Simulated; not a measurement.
**W: a changed input and its effect**

System: W (I4mm, 8 atoms in the cell).
Method of run 1: DFT PBE, scalar-relativistic, plane waves, PAW, no spin polarisation.

The structure derives from an entry of the Crystallography Open Database. Text and figures count atoms from 1; the logs count them from 0 in places.

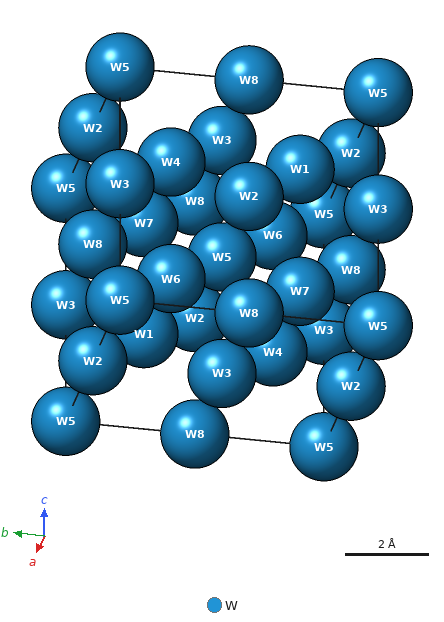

The structure as given in the input (spheres-only view of the cell 2 times as large as that of the calculation, set on its symmetry axes, seen at an oblique angle; atoms are numbered from 1 in the order of the input). An atom can appear more than once, as a periodic image.

### Input file, run 1
```yaml
crystal:
  lattice:
    - [3.1835586449, 3.1835586449, -3.1835586449]
    - [-3.1835586449, -3.1835586449, -3.1835586449]
    - [-3.1835586449, 3.1835586449, 3.1835586449]
  atoms:
    - { symbol: W, position: [0.0, 0.523558542, 0.023558542] }
    - { symbol: W, position: [0.5, 0.5, 0.0] }
    - { symbol: W, position: [0.0, 0.5, 0.5] }
    - { symbol: W, position: [0.5, 0.5, 0.5] }
    - { symbol: W, position: [0.0, 0.0, 0.0] }
    - { symbol: W, position: [0.5, 0.0, 0.0] }
    - { symbol: W, position: [0.0, 0.0, 0.5] }
    - { symbol: W, position: [0.5, 0.0, 0.5] }
basis:
  ecutwfc: 420
kpoints:
  mp_grid: { grid: [14, 14, 14] }
hamiltonian:
  xc: pbe
scf:
  occupations: { method: gaussian, width: 0.15 }
output:
  forces: true
  stress: true
  eigenvalues: true
```

Command:
```bash
dft run input.yaml --threads 2 --pin off --max-ram 5120MiB --backend cpu --events-out ev --progress --plain --runs-dir out
```

Hardware: 2 threads of AMD EPYC (Zen 3), 32 GiB of memory available, shared host.

### Output, shortened to warnings, some set-up lines, iterations and results (run 1)
```
Basis set: ecut = 420 eV, 2491 PW (Γ), exchange–correlation on 80×80×80 points (8 copies of the dense FFT grid, shifted against one another)
Symmetry: 8 space group operations
k-points: 244 of 2744 (time reversal used)
Initial density: superposition of atomic densities (neutral atoms: chi_scale 0, normalization atom), corrected by the library's trained network
[...]
SCF iter   1: F=—  HF=-83078.416114 eV  |F-HF|=—  |Δ(HF+E_count)|=         —  Δρ=1.93e-3  dr2=2.64e-3  ethr=1.77e-3  ⟨swp⟩=4.2  Hψ=59580  notcnv=0
SCF iter   2: F=—  HF=-83078.415411 eV  |F-HF|=—  |Δ(HF+E_count)|=   7.03e-4  Δρ=1.13e-3  dr2=1.02e-3  ethr=2.35e-6  ⟨swp⟩=2.0  Hψ=32801  notcnv=0
SCF iter   3: F=—  HF=-83078.415510 eV  |F-HF|=—  |Δ(HF+E_count)|=   9.88e-5  Δρ=1.45e-4  dr2=1.69e-5  ethr=9.11e-7  ⟨swp⟩=2.3  Hψ=27885  notcnv=0
SCF iter   4: F=—  HF=-83078.415495 eV  |F-HF|=—  |Δ(HF+E_count)|=   1.45e-5  Δρ=2.95e-5  dr2=1.43e-6  ethr=1.51e-8  ⟨swp⟩=2.3  Hψ=29120  notcnv=0
SCF iter   5: F=-83078.415495 eV  HF=-83078.415495 eV  |F-HF|=2.07e-8  |Δ(HF+E_count)|=   2.60e-7  Δρ=5.70e-6  dr2=4.46e-8  ethr=1.27e-9  ⟨swp⟩=2.0  Hψ=21579  notcnv=0
SCF iter   6: F=-83078.415495 eV  HF=-83078.415495 eV  |F-HF|=5.38e-10  |Δ(HF+E_count)|=   4.93e-9  Δρ=9.82e-7  dr2=1.19e-9  ethr=3.98e-11  ⟨swp⟩=6.4  Hψ=59346  notcnv=0
SCF 1 converged in 6 iterations: F = -83078.415495 eV  dr2 = 1.19e-9
SCF converged after 6 iterations
Free energy (F): -83078.415495 eV
Harris-Foulkes:  -83078.415495 eV  (|F-HF|=5.38e-10)
Internal energy: -83078.369367 eV  (E = F + TS)
E sigma→0 (E₀):  -83078.392431 eV
Entropy (-TS):   -0.046128 eV (-5.766 meV/atom)
Fermi energy:    22.182400 eV
--- Per-component energies (eV) ---
  E_band       = -699.263152
  E_kinetic    = 3596.925862
  E_local      = -4901.189611  (includes V_loc(G=0)·N_el)
  E_nonlocal   = 2.520676
  E_hartree    = 1755.476855
  E_xc         = -2134.837674
  E_vxc        = -1909.407453  (∫ρ·V_xc dr)
  E_paw        = -68499.259955  (= ΣΔE_a)
  E_vpaw       = -999.065054  (= ΣTr[D̂ρ^β])
  E_aug_tail   = -0.000492  (compensation charges beyond the density's cutoff)
  E_ewald      = -12898.005028
  E_smearing   = -0.046128  (= −TS)
  E_closure    = 0.000000  (closes the sum)
  Σ components = -83078.415495   (vs F -83078.415495, Δ=0.00e0)
--- Forces (eV/Å), atoms counted from 1 ---
  atom   1  W      2.50830822     0.00000000     0.00000000
  atom   2  W     -0.38128877    -0.32839887     0.32839887
  atom   3  W     -0.38128877     0.32839887     0.32839887
  atom   4  W     -0.02628607     0.00000000     0.00000000
  atom   5  W     -0.38128877    -0.32839887    -0.32839887
  atom   6  W     -0.02628607     0.00000000    -0.00000000
  atom   7  W     -0.93058103    -0.00000000    -0.00000000
  atom   8  W     -0.38128877     0.32839887    -0.32839887
  max |Σ_I F_I| component: 2.44e-8 eV/Å
--- Stress (GPa, compression-positive) ---
        1.334307       0.000000       0.000000
        0.000000       0.529944       0.000000
        0.000000       0.000000       0.529944
  P = ⅓ Tr σ = 0.7981 GPa (7.981 kbar)
```

For run 2 the input was changed thus:
```diff
+  ecutrho_ratio: 6
+  dispersion: d3bj
```

How does run 2 compare with run 1?

The total energies belong to different models, so their difference says nothing on which is more stable or more accurate. The pressure goes from 0.80 to −6.22 GPa. The number of SCF iterations is the same.

### Output, shortened to warnings, some set-up lines, iterations and results (run 2)
```
Basis set: ecut = 420 eV, 2491 PW (Γ), exchange–correlation on 96×96×96 points (8 copies of the dense FFT grid, shifted against one another)
Symmetry: 8 space group operations
k-points: 244 of 2744 (time reversal used)
Initial density: superposition of atomic densities (neutral atoms: chi_scale 0, normalization atom), corrected by the library's trained network
[...]
SCF iter   1: F=—  HF=-83083.879942 eV  |F-HF|=—  |Δ(HF+E_count)|=         —  Δρ=2.01e-3  dr2=2.64e-3  ethr=1.77e-3  ⟨swp⟩=4.2  Hψ=59580  notcnv=0
SCF iter   2: F=—  HF=-83083.879323 eV  |F-HF|=—  |Δ(HF+E_count)|=   6.19e-4  Δρ=1.17e-3  dr2=1.02e-3  ethr=2.36e-6  ⟨swp⟩=2.0  Hψ=32801  notcnv=0
SCF iter   3: F=—  HF=-83083.879451 eV  |F-HF|=—  |Δ(HF+E_count)|=   1.27e-4  Δρ=1.48e-4  dr2=1.69e-5  ethr=9.13e-7  ⟨swp⟩=2.4  Hψ=27919  notcnv=0
SCF iter   4: F=—  HF=-83083.879450 eV  |F-HF|=—  |Δ(HF+E_count)|=   1.19e-6  Δρ=2.95e-5  dr2=1.43e-6  ethr=1.51e-8  ⟨swp⟩=2.4  Hψ=29341  notcnv=0
SCF iter   5: F=-83083.879449 eV  HF=-83083.879449 eV  |F-HF|=2.03e-8  |Δ(HF+E_count)|=   2.61e-7  Δρ=5.73e-6  dr2=4.43e-8  ethr=1.27e-9  ⟨swp⟩=2.0  Hψ=21578  notcnv=0
SCF iter   6: F=-83083.879449 eV  HF=-83083.879449 eV  |F-HF|=5.24e-10  |Δ(HF+E_count)|=   4.66e-9  Δρ=9.86e-7  dr2=1.19e-9  ethr=3.96e-11  ⟨swp⟩=6.4  Hψ=59298  notcnv=0
SCF 1 converged in 6 iterations: F = -83083.879449 eV  dr2 = 1.19e-9
SCF converged after 6 iterations
Free energy (F): -83083.879449 eV
Harris-Foulkes:  -83083.879449 eV  (|F-HF|=5.24e-10)
Internal energy: -83083.833322 eV  (E = F + TS)
E sigma→0 (E₀):  -83083.856386 eV
Entropy (-TS):   -0.046128 eV (-5.766 meV/atom)
Fermi energy:    22.182400 eV
--- Per-component energies (eV) ---
  E_band       = -699.263149
  E_kinetic    = 3596.925854
  E_local      = -4901.189922  (includes V_loc(G=0)·N_el)
  E_nonlocal   = 2.520668
  E_hartree    = 1755.476841
  E_xc         = -2134.837675
  E_vxc        = -1909.407451  (∫ρ·V_xc dr)
  E_paw        = -68499.259952  (= ΣΔE_a)
  E_vpaw       = -999.065052  (= ΣTr[D̂ρ^β])
  E_aug_tail   = -0.000151  (compensation charges beyond the density's cutoff)
  E_ewald      = -12898.005028
  E_disp       = -5.463956  (pairwise vdW)
  E_smearing   = -0.046128  (= −TS)
  E_closure    = -0.000000  (closes the sum)
  Σ components = -83083.879449   (vs F -83083.879449, Δ=0.00e0)
--- Forces (eV/Å), atoms counted from 1 ---
  atom   1  W      2.50955953     0.00000000    -0.00000000
  atom   2  W     -0.38094710    -0.32878906     0.32878906
  atom   3  W     -0.38094710     0.32878906     0.32878906
  atom   4  W     -0.02723130     0.00000000    -0.00000000
  atom   5  W     -0.38094710    -0.32878906    -0.32878906
  atom   6  W     -0.02723130     0.00000000     0.00000000
  atom   7  W     -0.93130854    -0.00000000     0.00000000
  atom   8  W     -0.38094710     0.32878906    -0.32878906
  max |Σ_I F_I| component: 3.62e-9 eV/Å
--- Stress (GPa, compression-positive) ---
       -5.686409       0.000000       0.000000
        0.000000      -6.491488       0.000000
        0.000000       0.000000      -6.491488
  P = ⅓ Tr σ = -6.2231 GPa (-62.231 kbar)
```

### The two runs side by side

```csv
quantity,run 1,run 2
outcome,converged,converged
free energy per atom (eV),−10384.8019,−10385.4849
"energy per atom, smearing taken to zero (eV)",−10384.7991,−10385.4820
gap on the mesh (eV),0.00,0.00
pressure (GPa),0.80,−6.22
largest force (eV/Å),2.508,2.510
SCF iterations,6,6
irreducible k-points,244,244
plane waves at Γ,2491,2491
wall time (shared host),56 s,70 s
```

For both runs: Spin–orbit coupling is left out, which matters for W. For run 2: The cell is under a tension of 6.2 GPa at this level, so it is not at its volume of zero pressure.
